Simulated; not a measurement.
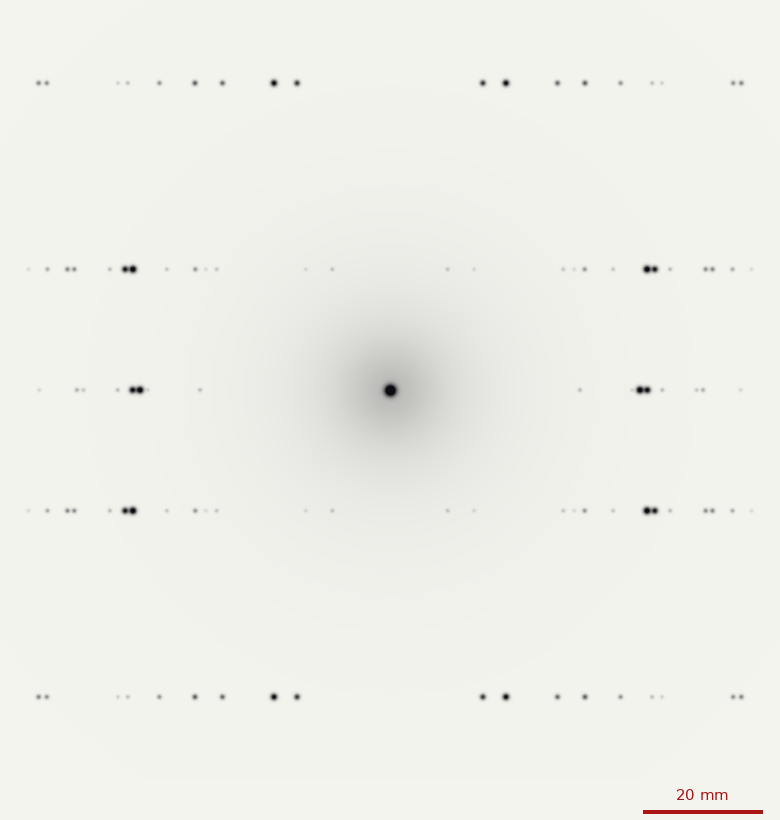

Simulated X-ray rotation photograph: Co Kα radiation (λ = 1.7902 Å), cylindrical film of radius 57.3 mm unrolled, rotation axis vertical and normal to the beam, kinematic intensities without Lorentz or polarisation factors, the film spanning ±63° about the beam; spots down to d = 1.61 Å.

### Measure the layer lines and find the identity period along the axis.

The first layer line lies 20.4 mm from the equator, so tan ν = 0.356, sin ν = 0.336 and the period is λ/sin ν = 5.34 Å. Further lines follow at 51.9 mm.

The crystal is Ta, space group P4_2/mnm (No. 136), a = 10.25 Å, c = 5.34 Å. Structure: the geometry relaxed with DFT PBE, scalar-relativistic, plane waves, PAW.

### About which axis was it rotated?

About [001], whose length in the conventional cell is 5.335 Å.

Cost: the PBE cell relaxation behind this (30 atoms in its input) took 6.6 min on 4 threads (processor not recorded). The program was a development build.
